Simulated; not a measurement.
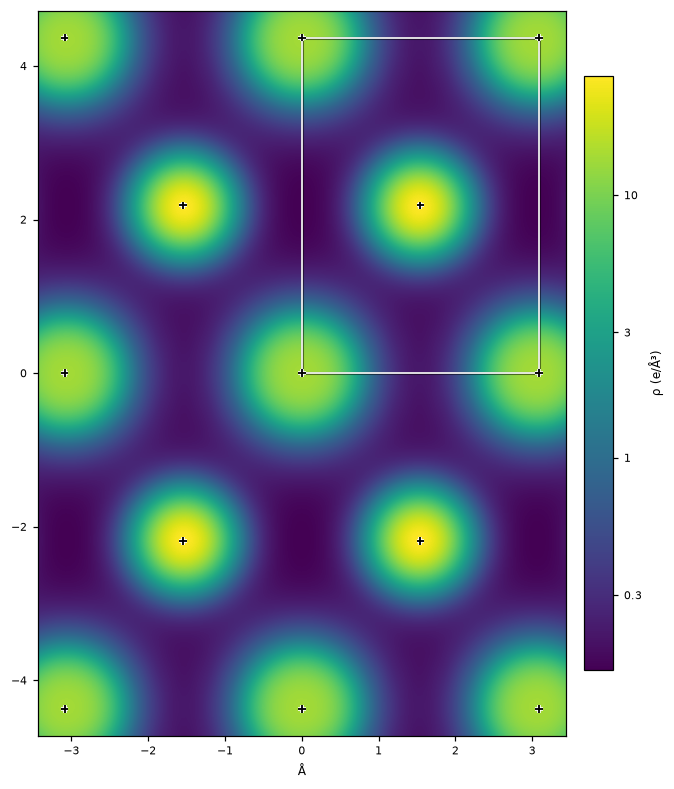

The valence pseudo-density on a plane through atoms (crosses mark nuclei in the plane).

Theory: Kohn-Sham DFT of a periodic cell, HSE06, built-in PAW.

Candidates:
A. Co, a = 2.44 Å, b = 2.44 Å, c = 3.98 Å, α = 90.00°, β = 90.00°, γ = 120.00°. Space group P-3m1; a cell that goes back to a database of computed crystals (as listed there, or changed since), not necessarily the ambient phase; not relaxed (largest force 0.4 eV/Å); computed pressure about 21 GPa in this cell; spin-polarised.
B. Au, a = 2.90 Å, b = 2.90 Å, c = 4.88 Å, α = 90.00°, β = 90.00°, γ = 120.00°. Space group P6₃/mmc.
C. MnPd, a = 3.09 Å, b = 3.09 Å, c = 3.09 Å, α = 90.00°, β = 90.00°, γ = 90.00°. Space group Pm-3m; a cell that goes back to a database of computed crystals (as listed there, or changed since), not necessarily the ambient phase; computed pressure about 8 GPa in this cell; spin-polarised.

> Which system is this?

Candidate C: MnPd on the (011̄) plane of the conventional cell, which holds Pd and Mn. Mn–Pd (2.68 Å): ρ is about 0.29 e/Å³ halfway.

Run times: 3 timed runs behind this (HSE06 single point; inputs of 2 atoms) needed 15 to 41 s of wall time each, on one NVIDIA H100 GPU, with 2 threads of AMD EPYC 7R13 (Zen 3). The hosts were shared with other jobs. The program was a development build.
